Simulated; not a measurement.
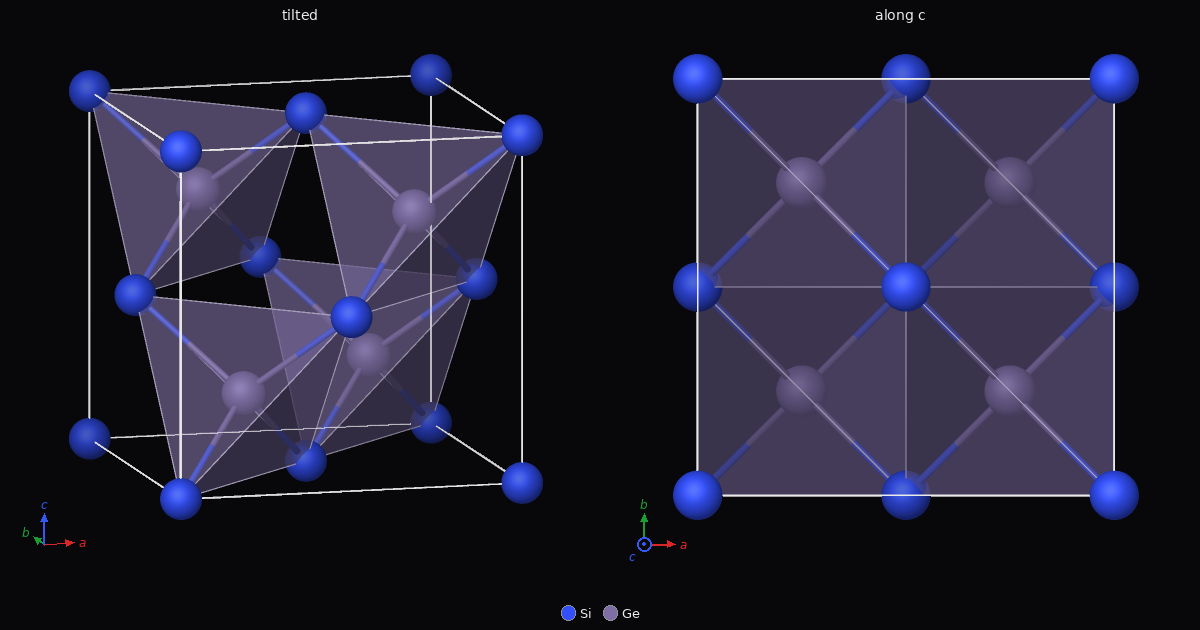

An orthographic polyhedral view of the structure, slightly off an axis and along the c axis. Thin lines show the conventional unit cell, with boundary atoms drawn in all their periodic places.

SiGe, zinc blende (sphalerite type), space group F-43m (No. 216), a = 5.545 Å, b = 5.545 Å, c = 5.545 Å, α = 90.00°, β = 90.00°, γ = 90.00°. The model was built from a structure listed in the Materials Project. Earlier steps of the study may have refined or changed the cell and positions. It was run through an electronic-structure code as a DFT input.

This one geometry was computed with an electronic-structure code (DFT, plane waves, PAW) at six levels of theory: dielectric-dependent PBE0 (fraction 1/eps_inf of PBE), PBE, r2SCAN, LC-wPBE, HSE06 and PBE with spin-orbit coupling. It was relaxed beforehand with r2SCAN.

**Which level gives the highest pressure at this volume, and what does that say about its equilibrium volume?**

Highest: PBE (2.3 GPa) and PBE with spin-orbit coupling (2.3 GPa), which points to the largest equilibrium volume. Lowest, with the smallest volume: LC-wPBE (-4.0 GPa). Levels within 0.5 GPa of each other can't be told apart.

**How does the band gap change with the level of theory?**

PBE with spin-orbit coupling: a gap of 0.51 eV, indirect; PBE: a gap of 0.57 eV, indirect; r2SCAN: a gap of 0.77 eV, indirect; dielectric-dependent PBE0 (fraction 1/eps_inf of PBE): a gap of 0.87 eV, indirect; HSE06: a gap of 1.10 eV, indirect; LC-wPBE: a gap of 5.25 eV, indirect.

**Collect the results in a table.**

| level | cutoff (eV) | k-mesh of the run's cell | gap (eV) | pressure (GPa) |
| --- | --- | --- | --- | --- |
| dielectric-dependent PBE0 (fraction 1/eps_inf of PBE) | 420 | 6×6×6 | 0.87 | 1.7 |
| PBE | 420 | 8×8×8 | 0.57 | 2.3 |
| r2SCAN | 500 | 8×8×8 | 0.77 | 0.0 |
| LC-wPBE | 420 | 6×6×6 | 5.25 | -4.0 |
| HSE06 | 420 | 6×6×6 | 1.10 | 0.3 |
| PBE with spin-orbit coupling | 420 | 8×8×8 | 0.51 | 2.3 |

Gaps are taken on the k-mesh, the band path or extra points of each run.

Timing: 6 timed runs behind this (inputs of 2 atoms) took 2.9 s to 1.8 min of wall time each (median 26 s), on 2 threads of Arm Neoverse N1. Among them: PBE band structure, 2.9 s; r2SCAN single point, 4.4 s; LC-wPBE single point, 44 s; HSE06 single point, 93 s. Launch command: `dft run input.yaml --threads 2 --pin off --max-ram 2211MiB --backend cpu --events-out ev --progress --plain --runs-dir out`. The times give a sense of scale, and aren't a controlled comparison. The hosts were shared with other jobs. The program was a development build.
